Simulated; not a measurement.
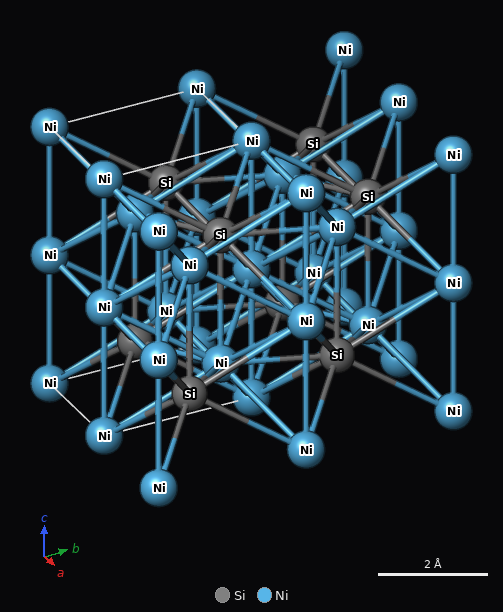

The starting point is solid SiNi2 (set up in P6_3/mmc). A ball-and-stick model of the cell of the calculation, repeated 2 × 2 × 1 with one cell outlined, seen slightly off an axis.

Computed with DFT PBEsol, scalar-relativistic, plane waves, PAW. Set-up: plane-wave cutoff 420 eV; k-point mesh 12 × 12 × 8; occupations gaussian; smearing width 0.1 eV; no spin polarisation.

Now this is done to it. The crystal is put under a hydrostatic pressure of 60 GPa. Cell and atoms are relaxed at that pressure.

### What does the calculation give for the changed structure?

The drawn cell changes as follows: a = b 3.868 → 3.667 Å (−5.2 %), c 4.917 → 4.587 Å (−6.7 %); the volume changes by −16.2 %. The atoms keep their places relative to the cell (all moves are under 0.005 Å). Among the bonded contacts that change: Ni–Si 2.458 → 2.293 Å, Ni–Ni 2.458 → 2.293 Å, Ni–Si 2.549 → 2.408 Å, Ni–Ni 2.549 → 2.408 Å. The space group stays P6_3/mmc (No. 194). The energy rises by 273 meV per atom. The pressure goes from 0.0 to 60.0 GPa. Both are metals.

The changed structure in the same view:

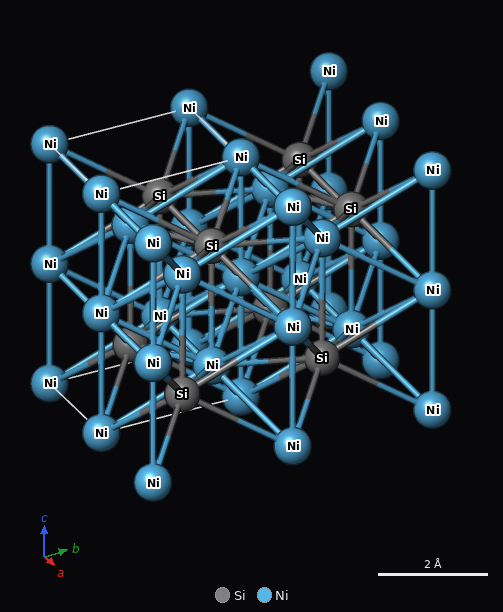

Timing: of two of the runs behind this (inputs of 6 atoms), the shorter took 60 s of wall time and the longer 70 s, on one thread of Arm Neoverse V2. For example: PBEsol cell relaxation, 70 s. Launch command: `dft run input.yaml --threads 1 --pin off --max-ram 2560MiB --backend cpu --events-out ev --progress --plain --runs-dir out`. The hosts were shared, and the program was a development build.
